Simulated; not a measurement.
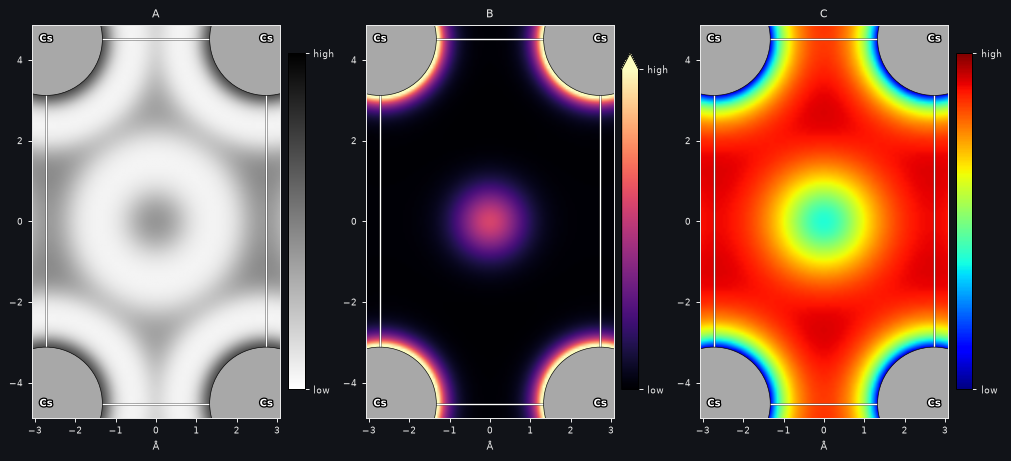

Cs: 3 fields on the (100) plane of the conventional cell, with unlabelled colour scales. Grey discs cover the atomic cores.

Space group P6₃/mmc; a cell that goes back to a database of computed crystals (as listed there, or changed since), not necessarily the ambient phase.

Theory: DFT PBE, scalar-relativistic, plane waves, PAW.

The calculation's input:

```
crystal:
  lattice:
    - [5.5663060538, 0.0, 0.0]
    - [-2.7831530269, 4.8205624479, 0.0]
    - [0.0, 0.0, 9.25847896]
  atoms:
    - { symbol: Cs, position: [0.33333333, 0.66666667, 0.25] }
    - { symbol: Cs, position: [0.66666667, 0.33333333, 0.75] }
basis:
  ecutwfc: 420
kpoints:
  mp_grid: { grid: [9, 9, 6] }
hamiltonian:
  xc: pbe
scf:
  occupations: { method: gaussian, width: 0.1 }
output:
  forces: true
  stress: true
  eigenvalues: true
  write_density: true
  write_potential: true
  elf: true
  volumetric_format: npy
relax:
  adjacent_minimum: "off"
  f_tol: 0.005
  max_steps: 80
  cell: { stress_tol: 0.05 }
```

Command:

```sh
dft run input.yaml --threads 1 --pin off --max-ram 2560MiB --backend cpu --events-out ev --progress --plain --runs-dir out
```

Below, planes, directions and counts refer to the conventional cell (a = 5.46 Å, b = 5.46 Å, c = 9.04 Å, α = 90.00°, β = 90.00°, γ = 120.00°).

The fields are those of the relaxed geometry.

Q: Match the panels to the quantities (electron localisation function, electrostatic potential energy of an electron and valence pseudo-density).

A: Panel A: electron localisation function. Panel B: valence pseudo-density. Panel C: electrostatic potential energy of an electron (low next to the atoms, rising into the space between them). From the grid: Cs–Cs (5.46 Å): the density is about 0.01 e/Å³ at the midpoint; the ELF is about 0.15 at the midpoint; no shared electron pair shows on this line.

Run time: a run of the PBE cell relaxation behind this (2 atoms in its input) needed 36 s of wall time on one thread of Arm Neoverse V1. The host was shared with other jobs. The program was a development build.
